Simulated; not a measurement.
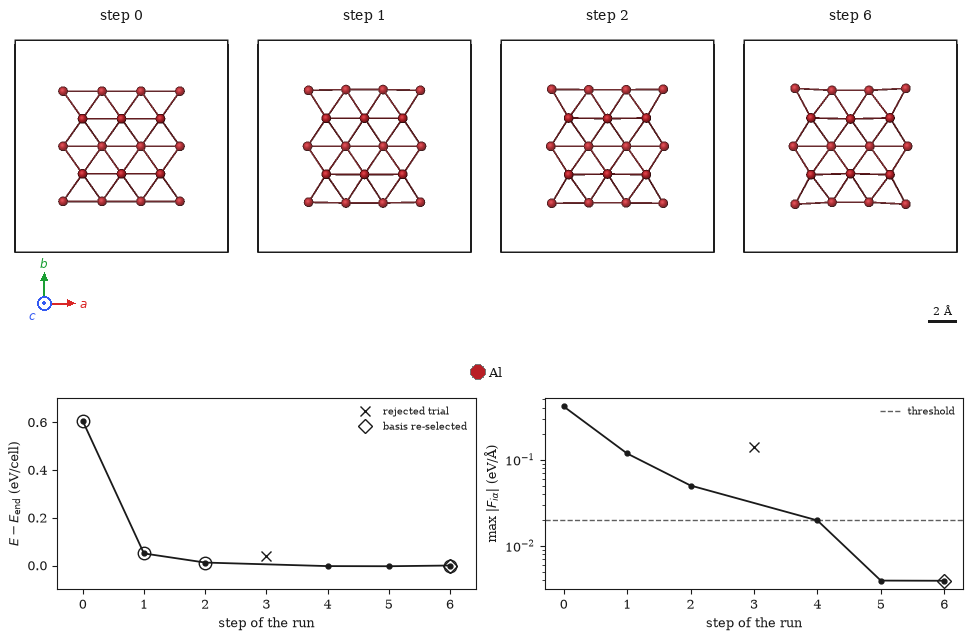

Frames of a relaxation of a wire of composition Al, marked on the history of the run. The picture is a ball-and-stick view of the 2 repeat of the cell, with the vacuum cut short (origin shifted), seen along the c axis.

Case: wire along [1 1 0], 18 atoms a period.

Computed with DFT PBEsol, scalar-relativistic, plane waves, PAW. (plane-wave cutoff 420 eV; k-point mesh 1 × 1 × 19; occupations gaussian; smearing width 0.05 eV; no spin polarisation; cell relaxed at fixed a, b, alpha, beta, gamma; force threshold 0.02 eV/Å; at most 45 steps)

### What happens along the run?

Over 4 accepted moves (6 points after the start) the energy falls by 0.606 eV per cell of the calculation. Largest force component: 0.41 eV/Å at the start, 0.004 eV/Å at the end. The line search rejected the trial step at point 3 of the run, counted from 0. The SCF was repeated once at an unchanged geometry on a basis and grid sized afresh for the cell, which shifted the energy by 3.0 meV per cell of the calculation at most. The largest moves relative to the centre of the atoms, 0.30 Å, are those of Al atoms. Along the periodic axis the drawn cell goes c 5.679 → 5.431 Å (−4.4 %). Among the contacts that change: Al–Al 2.839 → 2.693 Å, Al–Al 2.839 → 2.716 Å, Al–Al 2.839 → 2.754 Å, Al–Al 2.839 → 2.791 Å. Bond angles that change, for instance: Al–Al–Al 60.0° → 62.9°. Energy changes below include the shifts from bases selected anew. From step 0 to 1: Al atoms move most (0.19 Å), energy −0.555 eV per cell of the calculation. From step 1 to 2: Al atoms move most (0.08 Å), energy −38.2 meV per cell of the calculation. From step 2 to 6: Al atoms move most (0.07 Å), energy −12.4 meV per cell of the calculation.

Timing: the PBEsol cell relaxation behind this (18 atoms in its input) needed 4.9 min of wall time on 4 threads of Intel Xeon at 2.5 GHz (Skylake/Cascade Lake), with a peak memory of 1.6 GiB. Launch command: `dft run input.yaml --threads 4 --pin off --max-ram 11264MiB --backend cpu --events-out ev --progress --plain --runs-dir out`. The host was shared, so the time is rough. The program was a development build.
